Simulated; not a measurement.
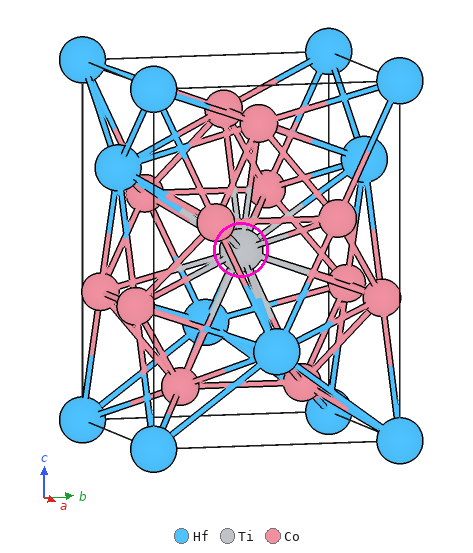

View slightly off an axis, drawn as a ball-and-stick model. One conventional unit cell is framed, with atoms on its boundary repeated.

Which compound is drawn?

Answer. Hf3TiCo8. The cell holds 3 Hf, 1 Ti, 8 Co, counting shared atoms by their share.

Describe the site of the atom marked by a ring.

Answer. It is the only titanium atom in the cell, bonded to twelve Co and four Hf.

Lattice type?

Answer. Primitive tetragonal.

Which of the 230 space groups is it?

Answer. P-4m2 (No. 115), with Hf on 2g, Ti on 1c, Hf on 1a, Co on 4k and Co on 4j.

Describe the connectivity.

Answer. The bonds build a three-dimensional framework.

Provenance: a structure as deposited in the Crystallography Open Database, with elements exchanged, so it need not be a known form of the compound. It was relaxed with the program, DFT PBEsol, scalar-relativistic, plane waves, PAW.

Cost: the PBEsol cell relaxation behind this (12 atoms in its input) took 9.6 min (wall time) on 2 threads of Arm Neoverse V2, with a peak memory of 1.2 GiB. The host was shared, so the time is rough. The program was a development build.
